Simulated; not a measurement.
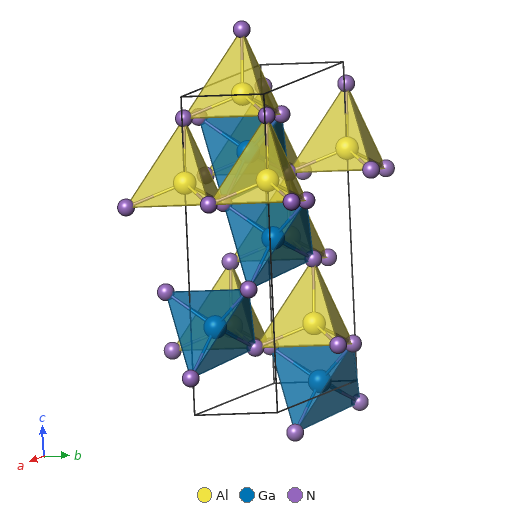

System: AlGaN₂, space group P3m1 (No. 156). The picture shows the cell.

Starting cell:
```xyz
16
Lattice="-1.5597 -2.7015 5.0521 1.5597 -2.7015 0.0000 7.7985 2.7015 5.0521" Properties=species:S:1:pos:R:3 pbc="T T T"
Al    4.1297   -0.7306    3.6833
Al    1.0103   -0.7306    3.6833
Al    4.1297   -0.7306    8.7354
Al    7.2491   -0.7306    8.7354
Ga    1.0103   -2.5316    6.1977
Ga    1.0103   -2.5316    1.1456
Ga    4.1297   -2.5316    6.1977
Ga    5.6894    0.1699    6.1977
N     1.0103   -2.5316    4.2558
N     7.2491   -2.5316    9.3079
N     4.1297   -2.5316    4.2558
N     5.6894    0.1699    4.2558
N     2.5700   -3.4321    6.8526
N     1.0103   -0.7306    1.8005
N     4.1297   -0.7306    6.8526
N     7.2491   -0.7306    6.8526
```

Calculation: rigid opening of a crystal across a plane by lengthening cell vector c along the normal, one cut a cell, unrelaxed, by plane-wave density functional theory with PAW datasets, free energies less that of the undisturbed cell; scalar-relativistic. Level: LDA, no spin polarisation.

| setting | value |
| --- | --- |
| wave cutoff | 420 eV |
| k mesh | 4×8×3 |
| occupations | Gaussian |
| smearing width | 0.05 eV |
| k shift | (0, 0, 0) (mesh steps) |
| start | relaxed |
| height of the cut | 0 (fraction of cell vector c) |

What does the calculation give for the separation energy and traction against opening? The opening takes the values −0.30, −0.15, 0.00, 0.25, 0.50, 0.75, 1.00, 1.50, 2.00, 3.00, 4.50, 6.00 Å.

The energy levels off at about 7730 mJ/m², the work of separating the two rigid halves, or 3860 mJ/m² for each new face on average. The energy rises on both sides of the starting structure, which is therefore a minimum along this path. The separation energy is 1446.4 mJ/m² at opening −0.30 Å and 7725.1 mJ/m² at 6.00 Å; the lowest computed point is at opening 0.00 Å (0.0 mJ/m²), and no other minimum shows. The traction goes from −115 GPa at opening −0.30 Å to 0 GPa at 6.00 Å, not monotonically, with a high of 50 GPa at 0.50 Å.

```tsv
opening (Å)	separation energy (mJ/m²)	traction (GPa)
-0.30	1446.4	-115
-0.15	300.0	-44
0.00	0.0	0
0.25	534.6	37
0.50	1654.5	50
0.75	2909.2	49
1.00	4077.7	44
1.50	5856.1	27
2.00	6862.6	14
3.00	7525.6	3
4.50	7697.4	0
6.00	7725.1	0
```

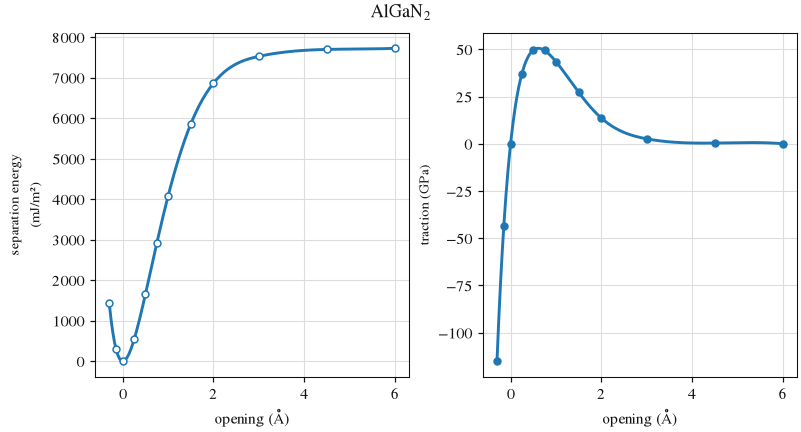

Keep in mind: gap closes along the scan on a mesh chosen for the insulator; odd k mesh can miss points on the zone edge.

Timing: 12 of the runs behind this (LDA single point; inputs of 16 atoms) needed 40 s to 2.2 min of wall time each (median 50 s), on 2 threads of Intel Xeon at 2.5 GHz (Skylake/Cascade Lake). Launch command: `dft run input.yaml --threads 2 --pin off --max-ram 5120MiB --backend cpu --events-out ev --progress --plain --runs-dir out`. The hosts were shared, and the program was a development build.
